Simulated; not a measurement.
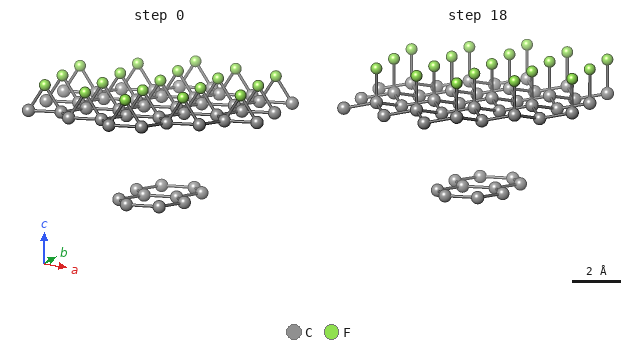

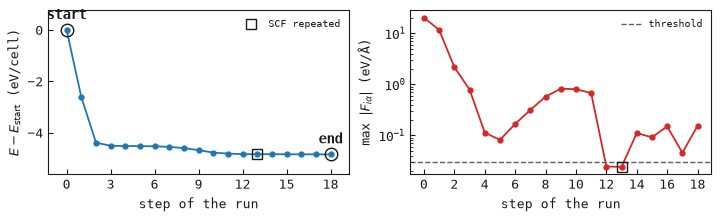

First and last geometry of a constrained relaxation of a slab of composition C₈F (cut from the P6_3/mmc phase), with the history of the run. Style: ball-and-stick. Shown: the atoms within 5.8 Å of the atom that moves most (axes of the 3 × 3 repeat of the cell, outlined in the plane, without the vacuum), slightly off an axis.

Case: F put at a bridge C-C site. The slab is the (0 0 1) face of C with F on it. 4 atoms are held fixed.

The calculation used DFT PBEsol, scalar-relativistic, plane waves, PAW.

Input file:
```yaml
crystal:
  lattice:
    - [2.4988149646, 0.0, 0.0]
    - [-1.2494074823, 2.1640372387, 0.0]
    - [0.0, 0.0, 25.7638682892]
  atoms:
    - { symbol: C, position: [0.3333333333, 0.6666666667, 0.3299194013] }
    - { symbol: C, position: [0.6666666667, 0.3333333333, 0.3502041955] }
    - { symbol: C, position: [0.6666666667, 0.3333333333, 0.4106688375] }
    - { symbol: C, position: [0.3333333333, 0.6666666667, 0.4309536318] }
    - { symbol: C, position: [0.3333333333, 0.6666666667, 0.5397855149] }
    - { symbol: C, position: [0.6666666667, 0.3333333333, 0.5403707326] }
    - { symbol: C, position: [0.6666666667, 0.3333333333, 0.6885538562] }
    - { symbol: C, position: [0.3333333333, 0.6666666667, 0.6885569304] }
    - { symbol: F, position: [0.0, 0.5, 0.7320286633], spin: 1.0 }
basis:
  ecutwfc: 420
kpoints:
  mp_grid: { grid: [12, 12, 1] }
hamiltonian:
  xc: pbesol
scf:
  occupations: { method: gaussian, width: 0.05 }
output:
  forces: true
  eigenvalues: true
  populations: true
  write_density: true
  write_potential: true
  elf: true
  volumetric_format: npy
magnetization:
  spin_polarized: true
relax:
  adjacent_minimum: "off"
  f_tol: 0.03
  max_steps: 70
  constraints: [{ sites: [0, 1, 2, 3] }]
efield:
  axis: 3
  dipole_correction: true
  ramp_width: 0.04
```

Command:
```bash
dft run input.yaml --threads 2 --pin off --max-ram 5120MiB --backend cpu --events-out ev --progress --plain --runs-dir out
```

Q: Read the history and describe the run.

A: The run was cut off at its time limit before the relaxation converged, so the last structure is only a point on the way. The largest move is that of F9, 0.95 Å at 39° to the normal (+c side). By element the largest moves are F 0.95 Å, C 0.43 Å. The cell doesn't change. Near-neighbour distances that change, for instance: C7–F9 1.332 → 2.285 Å, C8–F9 1.332 → 1.455 Å, C7–C8 1.443 → 1.479 Å. Near contacts open, among them: C7–F9 (1.33 → 2.28 Å). Bond angles that change, for instance: C7–C8–F9 57.2° → 102.5°, C7–C8–C7 120.0° → 115.3°, C7–C8–C7 120.0° → 115.6°. Over 17 accepted moves (18 points after the start) the energy falls by 4.838 eV per cell of the calculation. The largest force component left free by the constraints goes from 20 to 0.15 eV/Å. 1 step only repeated the SCF at the same geometry. The forces were under the threshold at step 12 (counted from 0), but the run went on from there. The program noted that the starting moments weren't kept.

Limits of the set-up: the periodic images lie only 2.5 Å apart, so the values are limited by the cell's size.

Run time: the PBEsol relaxation behind this (9 atoms in its input) was stopped at its time limit after 27 min of wall time on 2 threads of AMD EPYC (Zen 3), with a peak memory of 0.59 GiB. The host was shared with other jobs. The program was a development build.
